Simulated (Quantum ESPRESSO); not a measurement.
## TiO2: 7 runs along one coordinate

System: TiO2 (P4₂/mnm, 6 atoms in the cell).
Method: Kohn-Sham DFT of a periodic cell, LDA, GBRV 1.5 LDA, no spin polarisation (Quantum ESPRESSO 7.5).

The 7 runs differ only in the geometry, by an even scaling of the cell at fixed fractional positions. The structure derives from a Materials Project entry.

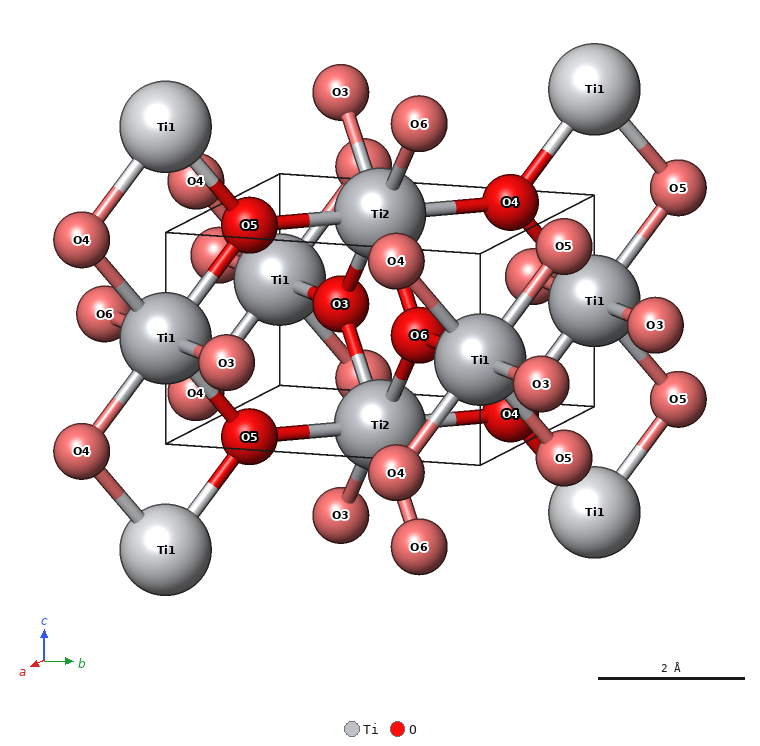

Figure 1. The structure of run 4 (ball-and-stick view of the cell of the calculation, seen slightly off an axis; neighbours outside the cell are drawn fainter; atoms are numbered from 1 in the order of the input).

### Input of run 4
```
&CONTROL
  calculation = 'scf'
  prefix = 'pwscf'
  outdir = './tmp'
  pseudo_dir = './pseudo'
  tstress = .true.
  disk_io = 'nowf'
/
&SYSTEM
  ibrav = 0
  nat = 6
  ntyp = 2
  ecutwfc = 45
  ecutrho = 360
  nbnd = 33
  occupations = 'smearing'
  smearing = 'fd'
  degauss = 0.00367493
/
&ELECTRONS
  conv_thr = 1.2d-09
  electron_maxstep = 120
  mixing_beta = 0.5
/
ATOMIC_SPECIES
Ti    47.8670 ti_lda_v1.4.uspp.F.UPF
O     15.9990 o_lda_v1.2.uspp.F.UPF
CELL_PARAMETERS angstrom
   4.5998373239    0.0000000000    0.0000000000
   0.0000000000    4.5998373239    0.0000000000
   0.0000000000    0.0000000000    2.9592135600
ATOMIC_POSITIONS crystal
Ti     0.0000000000    0.0000000000    0.5000000000
Ti     0.5000000000    0.5000000000    0.0000000000
O      0.3043213200    0.3043213200    0.5000000000
O      0.1956786800    0.8043213200    0.0000000000
O      0.8043213200    0.1956786800    0.0000000000
O      0.6956786800    0.6956786800    0.5000000000
K_POINTS automatic
6 6 9 0 0 0
```

Command:
```bash
OMP_NUM_THREADS=1 mpirun -n 2 pw.x -nk 2 -in pw.in > pw.out
```

Lattice vectors (Å) and fractional positions of run 4:
```
   4.599837    0.000000    0.000000
   0.000000    4.599837    0.000000
   0.000000    0.000000    2.959214
Ti  0.000000  0.000000  0.500000
Ti  0.500000  0.500000  0.000000
O   0.304321  0.304321  0.500000
O   0.195679  0.804321  0.000000
O   0.804321  0.195679  0.000000
O   0.695679  0.695679  0.500000
```

Run 5 differs from it as follows:
```diff
-   4.5998373239    0.0000000000    0.0000000000
-   0.0000000000    4.5998373239    0.0000000000
-   0.0000000000    0.0000000000    2.9592135600
+   4.6303007105    0.0000000000    0.0000000000
+   0.0000000000    4.6303007105    0.0000000000
+   0.0000000000    0.0000000000    2.9788115719
```

### Results, with one run withheld

```tsv
run	volume per atom (Å³)	free energy per atom, from the lowest run given (meV)	pressure (GPa)	gap on the mesh (eV)
1	9.809	6.49	7.81	1.93
2	10.018	0.00	1.85	1.88
3	10.227	0.86	−3.51	1.83
4	10.435	8.36	−8.31	1.78
5	10.644	?	?	?
6	10.853	40.54	−16.45	1.69
7	11.062	64.05	−19.91	1.65
```

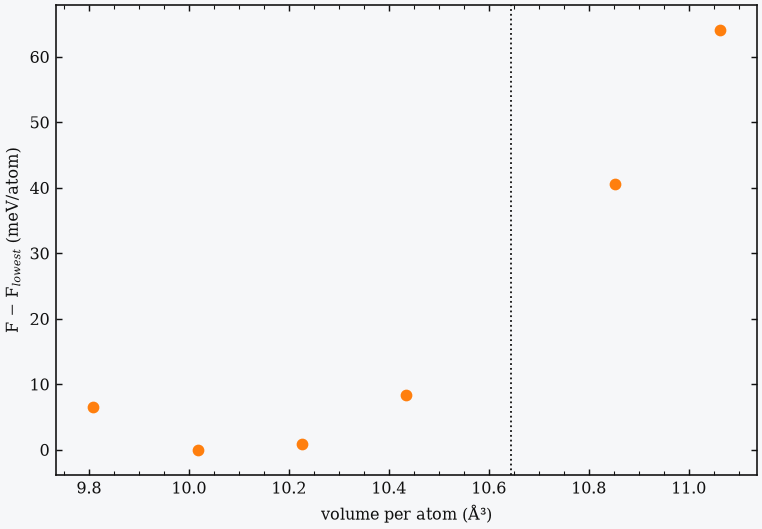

Figure 2. Free energy per atom of the runs given; the dotted line marks run 5.

Fit the runs given and predict run 5.

A cubic polynomial in V^(−2/3) (the Birch–Murnaghan form), fitted to the 6 runs given, misses them by at most 0.02 meV per atom. With x = V^(−2/3) − 0.21008 Å⁻², it reads F = 6.0122 − 3245.2 x + 4.0262e+05 x² + 3.3855e+05 x³ (meV per atom). At run 5 it gives 21.79 meV per atom, and the run itself gives 21.80. The slope of the fit gives a pressure −dF/dV of −12.41 GPa there, and the run prints −12.60 GPa. The two needn't agree exactly: the fit is approximate, and the printed stress is taken on a finite basis. The fit has its minimum at 10.095 Å³ per atom, where V d²F/dV² gives 263 GPa. Cell shape and fractional positions are held, so this is the stiffness under even scaling; the relaxed bulk modulus wasn't computed. The gap on the mesh goes, without turning, from 1.93 eV in run 1 to 1.65 eV in run 7; run 5 has 1.74 eV. These are gaps of this functional on this mesh, which can miss the band edges; they aren't the measured gap.

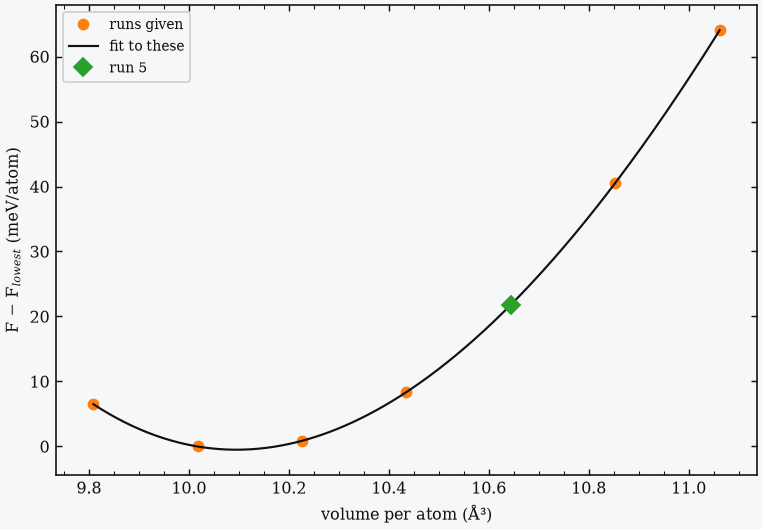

Figure 3. The fit and the withheld run.

### Some lines of the output (run 5)
```
[...]
     total energy              =    -367.35405135 Ry
     total energy              =    -368.39974107 Ry
     total energy              =    -368.41506871 Ry
     total energy              =    -368.41780758 Ry
     total energy              =    -368.41788508 Ry
     total energy              =    -368.41787770 Ry
     total energy              =    -368.41788257 Ry
     total energy              =    -368.41788274 Ry
     total energy              =    -368.41788276 Ry
     the Fermi energy is     9.2841 ev
!    total energy              =    -368.41788276 Ry
     The total energy is F=E-TS. E is the sum of the following terms:
     Computing stress (Cartesian axis) and pressure
          total   stress  (Ry/bohr**3)                   (kbar)     P=     -126.01
```

Notes on the run: negative rho.

Cost: 7 timed runs behind this (LDA single point; inputs of 6 atoms) needed 30 to 42 s of wall time each (median 31 s), on 2 MPI ranks of Arm Neoverse V2. The hosts were shared, so the times are rough.
